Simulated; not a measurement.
## Single-point calculation, with input and output: Ba$_{2}$LaSbO$_{6}$

System: Ba$_{2}$LaSbO$_{6}$ (Fm-3m, 20 atoms in the cell).
Method: DFT PBE, scalar-relativistic, plane waves, PAW, no spin polarisation.

The structure derives from a Materials Project entry. It belongs to a series of runs on one base structure; here: the perfect crystal in a cell of 20 atoms. Figures and captions count atoms from 1; the log counts them from 0 in places.

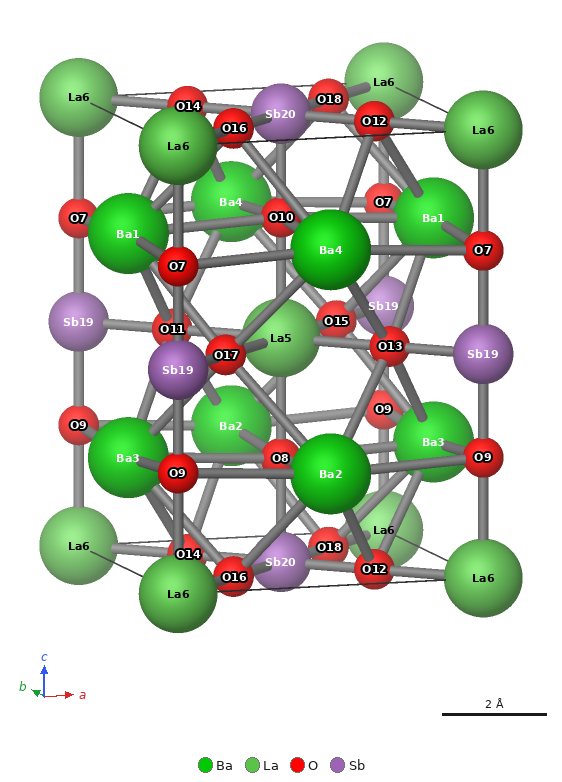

*The structure as given in the input (ball-and-stick view of the cell of the calculation, seen slightly off an axis; atoms are numbered from 1 in the order of the input).*

## Input
```yaml
crystal:
  lattice:
    - [0.0, -4.3670271206, 4.3670271206]
    - [0.0, 4.3670271206, 4.3670271206]
    - [-8.7340542411, 0.0, 0.0]
  atoms:
    - { symbol: Ba, position: [0.0, 0.5, 0.75] }
    - { symbol: Ba, position: [0.5, 0.0, 0.25] }
    - { symbol: Ba, position: [0.0, 0.5, 0.25] }
    - { symbol: Ba, position: [0.5, 0.0, 0.75] }
    - { symbol: La, position: [0.5, 0.5, 0.5] }
    - { symbol: La, position: [0.0, 0.0, 0.0] }
    - { symbol: O, position: [0.0, 0.0, 0.7309259023] }
    - { symbol: O, position: [0.5, 0.5, 0.2309259023] }
    - { symbol: O, position: [1.0, 0.0, 0.2690740977] }
    - { symbol: O, position: [0.5, 0.5, 0.7690740977] }
    - { symbol: O, position: [0.2309259023, 0.7690740977, 0.5] }
    - { symbol: O, position: [0.7309259023, 0.2690740977, 0.0] }
    - { symbol: O, position: [0.7690740977, 0.2309259023, 0.5] }
    - { symbol: O, position: [0.2690740977, 0.7309259023, 1.0] }
    - { symbol: O, position: [0.7690740977, 0.7690740977, 0.5] }
    - { symbol: O, position: [0.2690740977, 0.2690740977, 1.0] }
    - { symbol: O, position: [0.2309259023, 0.2309259023, 0.5] }
    - { symbol: O, position: [0.7309259023, 0.7309259023, 0.0] }
    - { symbol: Sb, position: [0.0, 0.0, 0.5] }
    - { symbol: Sb, position: [0.5, 0.5, 0.0] }
basis:
  ecutwfc: 420
  xc_grid: 2
kpoints:
  mp_grid: { grid: [2, 2, 2], shift: [0.5, 0.5, 0.5] }
hamiltonian:
  xc: pbe
scf:
  occupations: { method: gaussian, width: 0.02 }
output:
  forces: true
  stress: true
  eigenvalues: true
```

Launch command:
```bash
dft run input.yaml --threads 8 --pin off --max-ram 14336MiB --backend cpu --events-out ev --progress --plain --runs-dir out
```

## Output
```
Engine: dft, x86_64-unknown-linux-gnu
Pseudopotentials: kind: paw
Pseudopotential: Ba, paw, valence charge 10, recommended cutoff 420 eV (normal), Ba.paw
Pseudopotential: La, paw, valence charge 11, recommended cutoff 420 eV (normal), La.paw
Pseudopotential: O, paw, valence charge 6, recommended cutoff 420 eV (normal), O.paw
Pseudopotential: Sb, paw, valence charge 15, recommended cutoff 420 eV (normal), Sb.paw
Functional definition: PBE
  parameter kappa = 0.804
  parameter beta = 0.06672455060314922
  exchange = pbe_x(kappa = kappa, mu = beta*pi^2/3)
  correlation = pbe_c(beta = beta)
Crystal: 20 atoms, lattice volume = 333.133 Å³
Basis set: ecut = 420 eV, 6569 PW (Γ), exchange–correlation on 90×90×120 points (8 copies of the dense FFT grid, shifted against one another)
Bands: 102, of which v1, the nominal top of the filled ones, is band 82 counted from 1 (81 counted from 0)
Symmetry: 32 space group operations
Space group: Fm-3m (ITA 225), of the structure as read, at distance tolerance 6.9e-5 Å
k-points: 1 of 8
Non-local potential: Ba, projectors of the file, l = 0: 3, l = 1: 2, l = 2: 2, l = 3: 2
Non-local potential: La, projectors of the file, l = 0: 3, l = 1: 2, l = 2: 2, l = 3: 3
Non-local potential: O, projectors of the file, l = 0: 2, l = 1: 2, l = 2: 1
Non-local potential: Sb, projectors of the file, l = 0: 2, l = 1: 2, l = 2: 2, l = 3: 2
PAW form: soft (Blöchl's): semilocal exchange-correlation on the pseudo side does not see the compensation charge
PAW one-centre angular grid: Ba, 194 points (default); XC on 64 Gauss nodes
PAW one-centre angular grid: La, 590 points (default); XC on 64 Gauss nodes
PAW one-centre angular grid: O, 110 points (default); XC on 64 Gauss nodes
PAW one-centre angular grid: Sb, 590 points (default); XC on 64 Gauss nodes
Initial density: superposition of atomic densities (neutral atoms: chi_scale 0, normalization atom), corrected by the library's trained network
Initial wavefunctions: pseudopotential atomic-orbital guess
Functional: x = pbe(κ = 0.804, μ = 0.2195149727645171), c = pbe(β = 0.06672455060314922)
SCF iter   1: F=—  HF=-56098.586838 eV  |F-HF|=—  |Δ(HF+E_count)|=         —  Δρ=1.32e-3  dr2=4.49e-3  ethr=1.77e-3  ⟨swp⟩=9.0  Hψ=526  notcnv=0
preconditioner: auto → Resta (q_TF=auto, 2.424 Å⁻¹)  ε∞=4.4  [insulator: Δε(μ)=4.607 eV  Ē_g=12.680 eV  σ=0.020 eV  W_gap=1.00  n_scr=90 (ndim 8)  ℏωp=23.4 eV  f_vac=0.001  D(μ)=0.00/eV (n_scr^D=0)  ε∞_Penn≈4.4]
SCF iter   2: F=—  HF=-56098.587297 eV  |F-HF|=—  |Δ(HF+E_count)|=   4.59e-4  Δρ=6.04e-4  dr2=7.53e-4  ethr=2.74e-6  ⟨swp⟩=3.0  Hψ=276  notcnv=0  defer=4
SCF iter   3: F=—  HF=-56098.588061 eV  |F-HF|=—  |Δ(HF+E_count)|=   7.65e-4  Δρ=2.68e-4  dr2=2.00e-4  ethr=4.59e-7  ⟨swp⟩=2.0  Hψ=166  notcnv=0  defer=2
automatic band count: iteration 3 solves 95 bands in place of 102: the levels show a gap, and the empty bands left out lie too high to hold charge; the band table lists the bands solved (type scf.n_extra_bands for more)
SCF iter   4: F=—  HF=-56098.588221 eV  |F-HF|=—  |Δ(HF+E_count)|=   1.60e-4  Δρ=1.25e-4  dr2=4.50e-5  ethr=1.22e-7  ⟨swp⟩=3.0  Hψ=148  notcnv=0  defer=2
SCF iter   5: F=—  HF=-56098.587636 eV  |F-HF|=—  |Δ(HF+E_count)|=   5.84e-4  Δρ=4.49e-5  dr2=5.04e-6  ethr=2.74e-8  ⟨swp⟩=2.0  Hψ=151  notcnv=0  defer=2
SCF iter   6: F=—  HF=-56098.587637 eV  |F-HF|=—  |Δ(HF+E_count)|=   7.64e-7  Δρ=9.83e-6  dr2=3.13e-7  ethr=3.07e-9  ⟨swp⟩=2.0  Hψ=168  notcnv=0  defer=2
SCF iter   7: F=-56098.587637 eV  HF=-56098.587637 eV  |F-HF|=3.65e-9  |Δ(HF+E_count)|=   9.46e-8  Δρ=2.57e-6  dr2=1.56e-8  ethr=6.10e-11  ⟨swp⟩=13.0  Hψ=443  notcnv=0
SCF 1 converged in 7 iterations: F = -56098.587637 eV  dr2 = 1.56e-8
  greatest PAW one-centre occupation: 0.997 electrons in one spin orbital (limit 2), on the Sb atom at site 19 (counted from 0), in its partial waves of l = 2
```

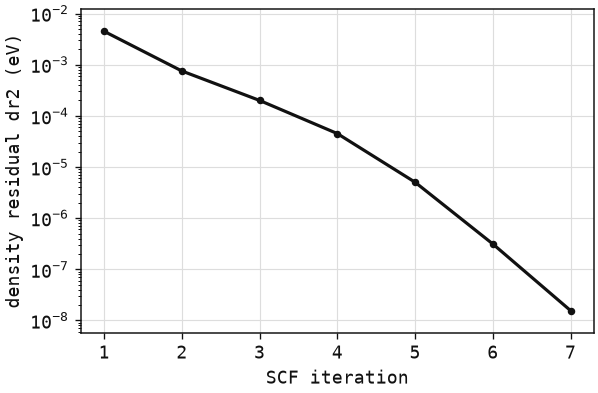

*Convergence of the self-consistent field: density residual dr2 against the SCF iteration.*

The residual falls at every step.

```
SCF converged after 7 iterations
Free energy (F): -56098.587637 eV
Harris-Foulkes:  -56098.587637 eV  (|F-HF|=3.65e-9)
Internal energy: -56098.587637 eV  (E = F + TS)
E sigma→0 (E₀):  -56098.587637 eV
Fermi energy:    11.014894 eV
--- Per-component energies (eV) ---
  E_band       = -378.940043
  E_kinetic    = 3584.275820
  E_local      = -9684.473470  (includes V_loc(G=0)·N_el)
  E_nonlocal   = 1737.595896
  E_hartree    = 3937.398106
  E_xc         = -2123.461339
  E_vxc        = -2173.853187  (∫ρ·V_xc dr)
  E_paw        = -42801.115686  (= ΣΔE_a)
  E_vpaw       = -1717.301955  (= ΣTr[D̂ρ^β])
  E_aug_tail   = 0.029025  (compensation charges beyond the density's cutoff)
  E_ewald      = -10748.835989
  E_smearing   = -0.000000  (= −TS)
  E_closure    = -0.000000  (closes the sum)
  Σ components = -56098.587637   (vs F -56098.587637, Δ=0.00e0)
--- Forces (eV/Å), atoms counted from 1 ---
  atom   1  Ba    -0.00000000    -0.00000000     0.00000000
  atom   2  Ba     0.00000000    -0.00000000     0.00000000
  atom   3  Ba    -0.00000000    -0.00000000     0.00000000
  atom   4  Ba    -0.00000000    -0.00000000     0.00000000
  atom   5  La     0.00000000     0.00000000     0.00000000
  atom   6  La     0.00000000     0.00000000     0.00000000
  atom   7  O     -0.03344876     0.00000000    -0.00000000
  atom   8  O     -0.03344876     0.00000000    -0.00000000
  atom   9  O      0.03344876     0.00000000    -0.00000000
  atom  10  O      0.03344876     0.00000000    -0.00000000
  atom  11  O      0.00000000    -0.00766920    -0.00000000
  atom  12  O      0.00000000    -0.00766920    -0.00000000
  atom  13  O     -0.00000000     0.00766920    -0.00000000
  atom  14  O     -0.00000000     0.00766920     0.00000000
  atom  15  O     -0.00000000     0.00000000    -0.00766920
  atom  16  O     -0.00000000     0.00000000    -0.00766920
  atom  17  O      0.00000000    -0.00000000     0.00766920
  atom  18  O      0.00000000    -0.00000000     0.00766920
  atom  19  Sb     0.00000000     0.00000000    -0.00000000
  atom  20  Sb     0.00000000    -0.00000000     0.00000000
  max |Σ_I F_I| component: 1.56e-17 eV/Å
--- Stress (GPa, compression-positive) ---
        0.164189       0.000000      -0.000000
        0.000000      -0.283388       0.000000
       -0.000000      -0.000000      -0.283388
  P = ⅓ Tr σ = -0.1342 GPa (-1.342 kbar)
--- Band table (eV) ---
  k-point 0: bands = ["-20.5044", "-20.5033", "-19.1008", "-19.1006", "-19.1000", "-19.0998", "-18.9302", "-18.9301", "-18.9300", "-18.9300", "-18.9294", "-18.9293", "-16.9163", "-16.9002", "-16.8936", "-16.8777", "-8.8329", "-8.7755", "-7.9791", "-7.9789", "-7.8170", "-7.7927", "-7.4533", "-7.4155", "-7.2487", "-7.2431", "-6.8535", "-6.8181", "-4.0090", "-3.9973", "-3.8809", "-3.8392", "-3.6269", "-3.6030", "-2.2183", "-2.1986", "-2.1022", "-2.0973", "-2.0691", "-2.0595", "-2.0235", "-2.0109", "-1.9880", "-1.9770", "-1.9708", "-1.9642", "1.9751", "2.0644", "4.7415", "4.8140", "5.1673", "5.2235", "5.5813", "5.7317", "6.4397", "6.5011", "6.5298", "6.8968", "6.9152", "7.0103", "7.1557", "7.2757", "7.3358", "7.3492", "7.3846", "7.5695", "7.6054", "7.6302", "7.6394", "7.7795", "7.8096", "7.8722", "7.9197", "8.0004", "8.1131", "8.1288", "8.1360", "8.4351", "8.4645", "8.5140", "8.5307", "8.7089", "13.3209", "13.3480", "13.9350", "14.1613", "14.1683", "14.2016", "14.2341", "14.3515", "14.4367", "14.4722", "14.4992", "14.5049", "14.5332"]
```

## Results in brief

| quantity | value |
| --- | --- |
| outcome | converged |
| space group (tolerance 0.01 Å) | Fm-3m (225) |
| electrons treated | 164 |
| free energy | −56098.5876 eV |
| Fermi energy | 11.015 eV |
| gap on the k-point mesh | 4.61 eV |
| pressure | −0.13 GPa |
| largest force (length of the vector) | 0.033 eV/Å |
| hardware | 8 threads of Intel Xeon @ 2.50GHz (Skylake/Cascade Lake), 189 GiB of memory available, shared host |
| wall time | 14 s (CPU time 12 s) |
| peak memory | 0.62 GiB |
